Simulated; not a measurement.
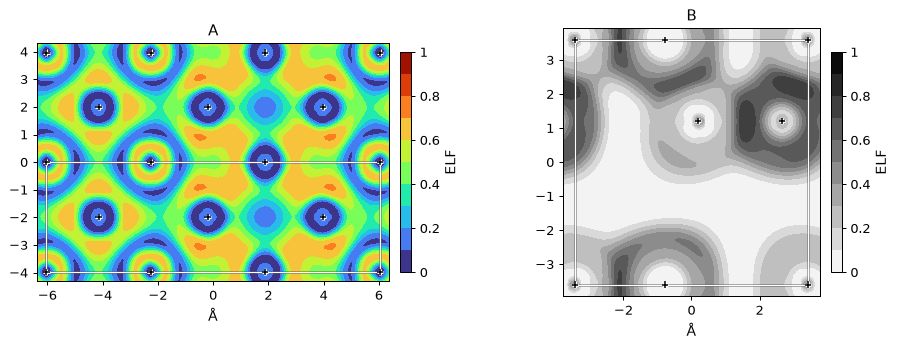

The electron localisation function of 2 systems, each on a plane through atoms (crosses mark nuclei in the plane).

Level of theory: DFT PBEsol, scalar-relativistic, plane waves, PAW.

System 1: TiAl2, the (100) plane of the conventional cell. Space group Cmmm; computed without spin polarisation.

System 2: Ga2SbAs, the (110) plane of the conventional cell. Space group P3m1.

```
CELL_PARAMETERS angstrom
4.15091 0.00000 0.00000
-2.07546 3.59480 0.00000
0.00000 0.00000 6.85249
ATOMIC_POSITIONS crystal
Ga 0.00000 0.00000 0.48624
Ga 0.66667 0.33333 0.01563
Sb 0.00000 0.00000 0.87317
As 0.66667 0.33333 0.37476
```

Question: Match each panel to its system.

Answer: Panel A is system 1, TiAl2: the plane holds Ti and Al. Ti–Al (2.74 Å): the ELF is about 0.30 at the midpoint. Panel B is system 2, Ga2SbAs: the plane holds Ga, Sb and As. Ga–As (2.46 Å): the ELF peaks at about 0.80 between the atoms.

Cost: of two timed runs behind this (PBEsol cell relaxation; inputs of 4 to 6 atoms), the shorter needed 28 s of wall time and the longer 73 s, on 2 threads of Arm Neoverse V2 or Intel Xeon 6975P-C (Granite Rapids). The hosts were shared, and the program was a development build.
